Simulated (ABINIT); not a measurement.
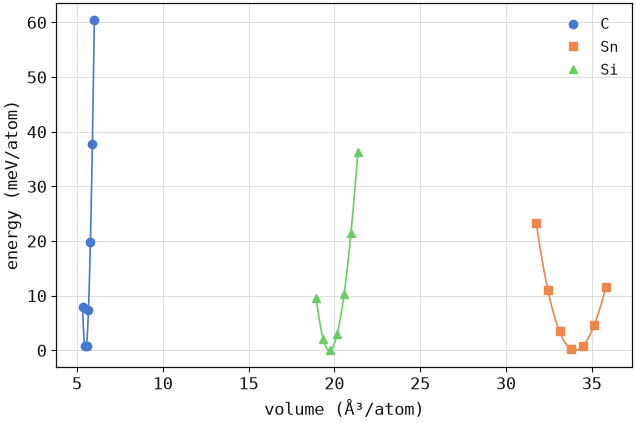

Energy against volume, with one curve for each element, for C, Si and Sn (all in space group Fd-3m (No. 227)).

Settings that differ: C: wave cutoff 544 eV, k mesh 13×13×13; Sn: wave cutoff 408 eV, k mesh 7×7×7; Si: wave cutoff 408 eV, k mesh 8×8×8.

The fitted equilibrium volumes, smallest first, are C 5.501, Si 19.717, Sn 34.036 Å³/atom. The fitted bulk moduli, smallest first, are Sn 43.5, Si 96.5, C 468.2 GPa.

Calculation (ABINIT 10.8.3): plane-wave DFT, no spin polarisation; energies at scaled volumes of the given cell, shape and fractions fixed, counted from the fit's minimum, third-order Birch-Murnaghan fit. Level: LDA-Teter.

occupations Fermi–Dirac; smearing width 0.05 eV; potentials JTH PAW LDA v2.0.

Caveats: pressures at fixed basis lie under the slope of the energies; the cutoff is too low for a sound stress, which is left out (Sn).

Input of one of the runs behind the figure:
```
ndtset 7
getwfk -1
scalecart1 3*0.9795861087
scalecart2 3*0.9864848297
scalecart3 3*0.9932883884
scalecart4 3*1.0000000000
scalecart5 3*1.0066227096
scalecart6 3*1.0131594038
scalecart7 3*1.0196128224

pp_dirpath "./"
pseudos "Sn.LDA_PW-JTH.xml"

acell 4.5726372396 4.5726372396 4.5726372396 Angstrom
rprim
     0.0000000000     0.7071067812     0.7071067812
     0.7071067812     0.0000000000     0.7071067812
     0.7071067812     0.7071067812     0.0000000000
ntypat 1
znucl 50
natom 2
typat 1 1
xred
     0.7500000000     0.7500000000     0.7500000000
     0.5000000000     0.5000000000     0.5000000000

ecut 15.0
pawecutdg 30.0

kptopt 1
ngkpt 7 7 7
nshiftk 1
shiftk 0.0 0.0 0.0

ixc 1

nband 18
occopt 3
tsmear 0.00183747

nstep 100
tolvrs 1.0e-9

iomode 3
prtwf 1
prtden 0
prteig 0
prtebands 0
enunit 2
```

Launched with:
```bash
abinit run.abi > log 2>&1
```

Cost: 3 timed runs behind this (LDA-Teter equation of state; inputs of 2 atoms) took 20 to 88 s of wall time each, on one thread of Arm Neoverse V1 or Arm Neoverse V2. The hosts were shared, so the times are rough.
